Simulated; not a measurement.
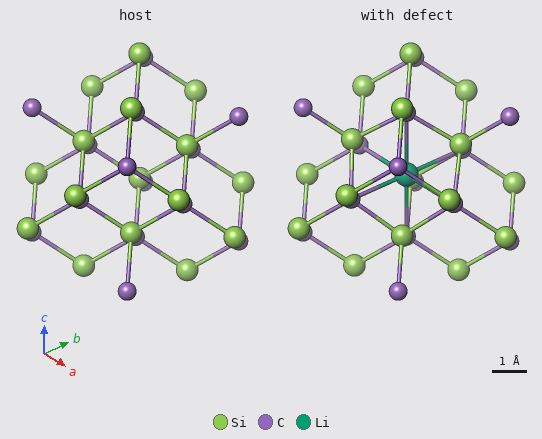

Left: perfect SiC. Right: the same region with one point defect, after relaxing the atoms in a supercell of 16 sites. The picture is a ball-and-stick view of the atoms within 3.8 Å of one point, seen from a free direction.

Theory: DFT PBE, scalar-relativistic, plane waves, PAW. Settings: plane-wave cutoff 420 eV; k-point mesh 4 × 4 × 4; occupations gaussian; smearing width 0.01 eV; no spin polarisation. The cell is small and the k-mesh coarse, so the numbers are rough. A uniform background neutralises the charged cell. The axes drawn are those of the host's conventional cell.

**Which defect is it?**

An extra lithium atom is put between the host's atoms (an interstitial).

The charge state of the cell is +1.

**How does the lattice respond?**

The Li atom starts with 4 Si at 1.90 Å, 6 C at 2.19 Å around its place and ends with 4 Si at 1.99 Å, 6 C at 2.18 Å. Of the host's atoms, a silicon atom moves furthest from its site, by 0.09 Å.

Wall-clock times, where recorded: PBE single point (16 atoms), 1 s; PBE relaxation (17 atoms), 2.8 s. They ran on 4 threads of Intel Xeon 6975P-C (Granite Rapids). The times give a sense of scale, and aren't a controlled comparison. The machines were shared, so the times are rough. The program was a development build.
